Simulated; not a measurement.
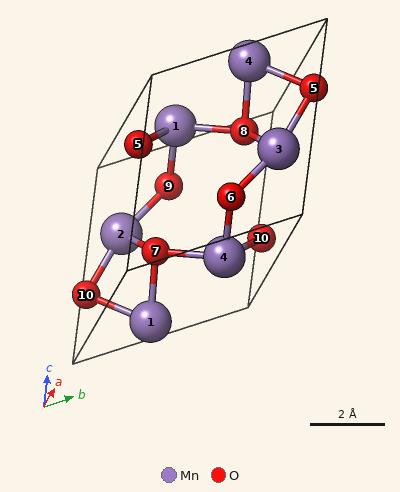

*The input geometry (ball-and-stick view of the cell of the calculation, seen at an oblique angle; atoms are numbered from 1 in the order of the input). An atom can appear more than once, as a periodic image.*

Near neighbours in the periodic cell (some may lie outside the picture): Mn has 6 O at 1.90 to 2.32 Å; O has 4 Mn at 1.90 to 2.32 Å.

# Mn2O3: single-point calculation (part 1 of 2)

Mn2O3 (10 atoms in the cell), computed with DFT PBE, scalar-relativistic, plane waves, PAW, spin-polarised.

The structure derives from a Materials Project entry. Figures and captions count atoms from 1; the log counts them from 0 in places.

Output
```
Engine: dft, aarch64-unknown-linux-gnu
Pseudopotentials: kind: paw
Pseudopotential: Mn, paw, valence charge 15, recommended cutoff 420 eV (normal), Mn.paw
Pseudopotential: O, paw, valence charge 6, recommended cutoff 420 eV (normal), O.paw
Functional definition: PBE
  parameter kappa = 0.804
  parameter beta = 0.06672455060314922
  exchange = pbe_x(kappa = kappa, mu = beta*pi^2/3)
  correlation = pbe_c(beta = beta)
Crystal: 10 atoms, lattice volume = 108.721 Å³
Basis set: ecut = 420 eV, 2135 PW (Γ), exchange–correlation on 72×72×80 points (8 copies of the dense FFT grid, shifted against one another)
Bands: 68, of which v1, the nominal top of the filled ones, is band 48 counted from 1 (47 counted from 0)
Symmetry: 2 space group operations
Space group: P-1 (ITA 2), of the structure as read, at distance tolerance 4.8e-5 Å
Magnetic group: BNS 2.4 (UNI 4), of the structure as read, at distance tolerance 4.8e-5 Å
k-points: 112 of 216
Non-local potential: Mn, projectors of the file, l = 0: 3, l = 1: 2, l = 2: 3, l = 3: 1
Non-local potential: O, projectors of the file, l = 0: 2, l = 1: 2, l = 2: 1
PAW form: soft (Blöchl's): semilocal exchange-correlation on the pseudo side does not see the compensation charge
PAW one-centre angular grid: Mn, 590 points (default); XC on 64 Gauss nodes
PAW one-centre angular grid: O, 110 points (default); XC on 64 Gauss nodes
Initial density: superposition of atomic densities (chi_scale 0.1, normalization cell, long waves kept (reshape's long-wave potential 0.01 eV rms))
Starting moments: Σ|m| = 16 μB on 4 of 10 sites
Initial wavefunctions: pseudopotential atomic-orbital guess
Functional: x = pbe(κ = 0.804, μ = 0.2195149727645171), c = pbe(β = 0.06672455060314922)
SCF iter   1: F=—  HF=-19001.272738 eV  |F-HF|=—  |Δ(HF+E_count)|=         —  Δρ=9.31e-2 (↑9.31e-2 ↓4.61e-2)  dr2=1.48e1  dr2_m=1.32e0  M=15.928 μB ∫|m|=16.088 μB  β_m=0.30  ethr=3.10e-3  ⟨swp⟩=5.7  Hψ=50073  notcnv=0  defer=23
Mixer restart at iter 1: flushing history
preconditioner: auto → Kerker (q_TF=auto, 2.672 Å⁻¹)  [metal: Δε(μ)=0.002 eV  Ē_g=11.098 eV  σ=0.050 eV  W_gap=0.02  n_scr=36 (ndim 8)  ℏωp=28.5 eV  f_vac=0.001  D(μ)=3.09/eV (n_scr^D=18)]
spin=Collinear: Kerker preconditioning applied to the charge; magnetization (m = ρ↑ − ρ↓) channel mixes plain (no charge-response kernel on spin).
SCF iter   2: F=—  HF=-19001.001745 eV  |F-HF|=—  |Δ(HF+E_count)|=   2.71e-1  Δρ=4.80e-2 (↑4.80e-2 ↓2.27e-2)  dr2=3.45e0  dr2_m=5.50e-1  M=16.000 μB ∫|m|=16.134 μB  β_m=0.42  ethr=3.10e-3  ⟨swp⟩=3.2  Hψ=31020  notcnv=0  defer=1676
SCF iter   3: F=—  HF=-19000.953450 eV  |F-HF|=—  |Δ(HF+E_count)|=   4.83e-2  Δρ=1.85e-2 (↑1.85e-2 ↓1.29e-2)  dr2=7.78e-1  dr2_m=9.20e-2  M=16.000 μB ∫|m|=16.108 μB  β_m=0.61  ethr=3.10e-3  ⟨swp⟩=2.2  Hψ=21396  notcnv=0  defer=1665
SCF iter   4: F=—  HF=-19000.854748 eV  |F-HF|=—  |Δ(HF+E_count)|=   9.87e-2  Δρ=7.24e-3 (↑7.24e-3 ↓4.19e-3)  dr2=1.25e-1  dr2_m=6.31e-3  M=16.000 μB ∫|m|=16.094 μB  β_m=0.81  ethr=8.10e-4  ⟨swp⟩=3.0  Hψ=26864  notcnv=0  defer=1665
SCF iter   5: F=—  HF=-19000.875529 eV  |F-HF|=—  |Δ(HF+E_count)|=         —  Δρ=2.49e-3 (↑2.49e-3 ↓2.16e-3)  dr2=2.34e-2  dr2_m=1.24e-4  M=16.000 μB ∫|m|=16.092 μB  β_m=0.81  ethr=1.30e-4  ⟨swp⟩=2.1  Hψ=24303  notcnv=0  defer=1670
Mixer restart at iter 5: flushing history
SCF iter   6: F=—  HF=-19000.880831 eV  |F-HF|=—  |Δ(HF+E_count)|=   5.30e-3  Δρ=1.68e-3 (↑1.68e-3 ↓9.90e-4)  dr2=8.29e-3  dr2_m=3.42e-4  M=16.000 μB ∫|m|=16.095 μB  β_m=0.80  ethr=2.43e-5  ⟨swp⟩=2.6  Hψ=26634  notcnv=0  defer=1668
SCF iter   7: F=—  HF=-19000.882850 eV  |F-HF|=—  |Δ(HF+E_count)|=   2.02e-3  Δρ=6.86e-4 (↑6.86e-4 ↓5.83e-4)  dr2=3.23e-3  dr2_m=2.46e-5  M=16.000 μB ∫|m|=16.093 μB  β_m=0.90  ethr=8.63e-6  ⟨swp⟩=2.8  Hψ=27069  notcnv=0  defer=1668
SCF iter   8: F=—  HF=-19000.883754 eV  |F-HF|=—  |Δ(HF+E_count)|=   9.04e-4  Δρ=3.67e-4 (↑3.67e-4 ↓3.59e-4)  dr2=1.11e-3  dr2_m=3.45e-6  M=16.000 μB ∫|m|=16.093 μB  β_m=0.93  ethr=3.37e-6  ⟨swp⟩=2.6  Hψ=21078  notcnv=0  defer=1667
SCF iter   9: F=—  HF=-19000.884226 eV  |F-HF|=—  |Δ(HF+E_count)|=   4.73e-4  Δρ=3.05e-4 (↑3.05e-4 ↓2.22e-4)  dr2=2.49e-4  dr2_m=5.20e-6  M=16.000 μB ∫|m|=16.093 μB  β_m=0.92  ethr=1.16e-6  ⟨swp⟩=2.0  Hψ=21093  notcnv=0  defer=1666
SCF iter  10: F=—  HF=-19000.884266 eV  |F-HF|=—  |Δ(HF+E_count)|=   3.99e-5  Δρ=1.48e-4 (↑1.48e-4 ↓1.06e-4)  dr2=5.43e-5  dr2_m=1.97e-6  M=16.000 μB ∫|m|=16.093 μB  β_m=0.96  ethr=2.59e-7  ⟨swp⟩=2.2  Hψ=21352  notcnv=0  defer=1666
SCF iter  11: F=—  HF=-19000.884272 eV  |F-HF|=—  |Δ(HF+E_count)|=   6.03e-6  Δρ=9.56e-5 (↑9.56e-5 ↓3.30e-5)  dr2=1.18e-5  dr2_m=1.75e-6  M=16.000 μB ∫|m|=16.093 μB  β_m=0.81  ethr=5.65e-8  ⟨swp⟩=2.3  Hψ=25699  notcnv=0  defer=1666
SCF iter  12: F=—  HF=-19000.884271 eV  |F-HF|=—  |Δ(HF+E_count)|=   7.87e-7  Δρ=1.75e-5 (↑1.75e-5 ↓1.43e-5)  dr2=1.01e-6  dr2_m=1.12e-8  M=16.000 μB ∫|m|=16.093 μB  β_m=0.90  ethr=1.23e-8  ⟨swp⟩=2.2  Hψ=23218  notcnv=0  defer=1666
SCF iter  13: F=—  HF=-19000.884273 eV  |F-HF|=—  |Δ(HF+E_count)|=   1.16e-6  Δρ=3.25e-6 (↑3.25e-6 ↓2.98e-6)  dr2=4.20e-8  dr2_m=8.50e-10  M=16.000 μB ∫|m|=16.093 μB  β_m=0.95  ethr=1.05e-9  ⟨swp⟩=2.0  Hψ=21629  notcnv=0  defer=1666
SCF iter  14: F=-19000.884273 eV  HF=-19000.884273 eV  |F-HF|=6.17e-9  |Δ(HF+E_count)|=   5.11e-8  Δρ=1.52e-6 (↑1.43e-6 ↓1.52e-6)  dr2=1.04e-8  dr2_m=1.23e-10  M=16.000 μB ∫|m|=16.093 μB  ethr=4.38e-11  ⟨swp⟩=8.6  Hψ=61866  notcnv=0
SCF 1 converged in 14 iterations: F = -19000.884273 eV  dr2 = 1.04e-8
  greatest PAW one-centre occupation: 1.002 electrons in one spin orbital (limit 2), on the Mn atom at site 3 (counted from 0), in its partial waves of l = 1
```

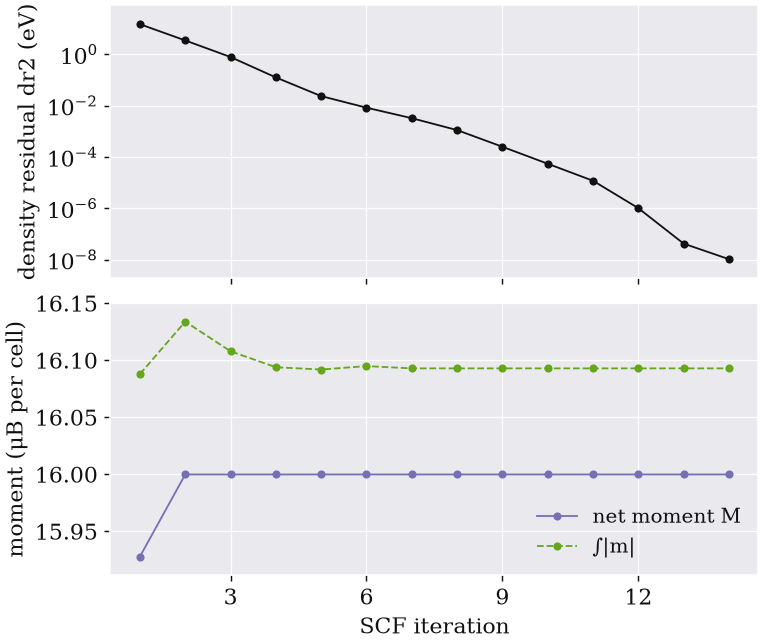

*Convergence of the self-consistent field: density residual dr2 and magnetic moment against the SCF iteration.*

The residual falls at every step. The net moment stays at 16.0 μB per cell.

```
WARN: an SCF from antiferromagnetic starting moments (4.00, -4.00, -4.00, 4.00, 0.00, 0.00, 0.00, 0.00, 0.00, 0.00 Bohr magnetons, atom by atom) was not made, by what the run has read of turns of its moments that order reads lower: the deck asks for what bars it, or types moments that do (magnetization.spin_polarized, in the input reference, names some of the keys), or the run goes by scf.lower_state_search: light, the default, which as a rule tries one only behind a close that has lost an order of both signs, or on which an open d or half-filled 4f shell of a PAW file has lost a moment that was set nearer to Hund's than to what is left; or, under a Hubbard U, one that names an f shell that the input leaves bare beside given moments, or a larger moment for a shell of low spin that is given one. standard, with a start from the atoms, tries one behind each close (in a relaxation, ahead of its steps or at their end). To set out from that order, type those moments (crystal.atoms[].spin; where shells were raised to Hund's moment, beside crystal.symmetry.detect: false) under scf.lower_state_search: light. The bands of the close that named these starting moments, or of the one ahead of a search that led to it (under cold or Methfessel-Paxton smearing those of the Gaussian ahead of it) read a cost of -380.85 meV for the turn to them, carried on from a small turn (-380.85 by the pairs of d shells alone)
SCF converged after 14 iterations
Magnetization: 16.0000 μB (56.0000 up, 40.0000 down)
Absolute magnetization: 16.1011 μB (∫|ρ↑−ρ↓|, with the PAW one-centre terms)
Spin contamination: 0.1526 ħ² per cell (⟨S²⟩ above its minimum at these occupations)
Per-site moments (μB) at R_I (Å): [(3.2408405351486342, 0.783842472014081), (3.2430738842008013, 0.7851749402224316), (3.2430738842008004, 0.7851749402224315), (3.240840535148632, 0.7838424720140804), (0.06176396977817303, 0.8145228451276568), (0.11468733009543365, 0.7838424720140804), (0.06204739468160274, 0.8123873085038995), (0.062047394681602905, 0.8123873085038993), (0.11468733009543353, 0.783842472014081), (0.061763969778172785, 0.8145228451276574)]
Free energy (F): -19000.884273 eV
Harris-Foulkes:  -19000.884273 eV  (|F-HF|=6.17e-9)
Internal energy: -19000.883126 eV  (E = F + TS)
E sigma→0 (E₀):  -19000.883699 eV
Entropy (-TS):   -0.001147 eV (-0.115 meV/atom)
Fermi energy:    10.892904 eV
--- Per-component energies (eV) ---
  E_band       = -1210.400596
  E_kinetic    = 2235.151063
  E_local      = -10665.829753  (includes V_loc(G=0)·N_el)
  E_nonlocal   = 1271.856631
  E_hartree    = 4245.457708
  E_xc         = -887.692110
  E_vxc        = -1133.861393  (∫ρ·V_xc dr)
  E_paw        = -6151.678517  (= ΣΔE_a)
  E_vpaw       = -1408.643261  (= ΣTr[D̂ρ^β])
  E_aug_tail   = 0.014505  (compensation charges beyond the density's cutoff)
  E_ewald      = -9048.162653
  E_smearing   = -0.001147  (= −TS)
  E_closure    = -0.000000  (closes the sum)
  Σ components = -19000.884273   (vs F -19000.884273, Δ=0.00e0)
--- Forces (eV/Å), atoms counted from 1 ---
  atom   1  Mn    -0.16558929    -0.06711956     0.06871430
  atom   2  Mn     0.08652941     0.15758778    -0.02849078
  atom   3  Mn    -0.08652941    -0.15758778     0.02849078
  atom   4  Mn     0.16558929     0.06711956    -0.06871430
  atom   5  O      0.09052042     0.03508547     0.03041833
  atom   6  O     -0.03275440     0.08834860    -0.00615817
  atom   7  O      0.04183153     0.04761505     0.01778777
  atom   8  O     -0.04183153    -0.04761505    -0.01778777
  atom   9  O      0.03275440    -0.08834860     0.00615817
  atom  10  O     -0.09052042    -0.03508547    -0.03041833
  max |Σ_I F_I| component: 3.47e-18 eV/Å
--- Stress (GPa, compression-positive) ---
       -3.094045       0.209267       1.102503
        0.209267      -3.280010       0.770588
        1.102501       0.770587      -3.843922
  P = ⅓ Tr σ = -3.4060 GPa (-34.060 kbar)
--- Band table (eV; the first three rows and the last of 224) ---
  k-point 0 ↑: bands = ["-71.3721", "-71.3656", "-71.3638", "-71.3580", "-40.1685", "-40.1569", "-40.1554", "-40.1290", "-40.1112", "-40.1033", "-40.0999", "-40.0863", "-40.0107", "-39.9915", "-39.9850", "-39.9732", "-9.1628", "-7.9205", "-7.7891", "-7.7410", "-7.6079", "-7.5764", "3.2615", "3.8915", "4.0635", "4.2559", "4.3065", "4.4011", "4.7245", "5.0708", "5.1320", "5.1411", "5.1553", "6.0985", "6.2089", "6.8418", "6.9383", "7.2773", "7.4873", "7.5454", "7.6671", "7.7370", "7.9832", "8.0773", "8.1661", "8.3139", "8.3767", "8.4167", "9.0769", "9.0973", "9.1796", "9.4324", "9.8177", "9.8515", "10.0205", "10.5416", "11.5421", "11.5894", "11.9873", "12.4047", "14.2433", "17.6454", "20.0623", "20.3826", "20.8091", "20.8276", "21.7885", "21.7997"]
```

Run time: the run behind this (10 atoms in its input) took 4.3 min (wall time) on 2 threads of Arm Neoverse N1, with a peak memory of 1.3 GiB. Command: `dft run input.yaml --threads 2 --pin off --max-ram 4096MiB --backend cpu --events-out ev --progress --plain --runs-dir out`. The host was shared with other jobs. The program was a development build.
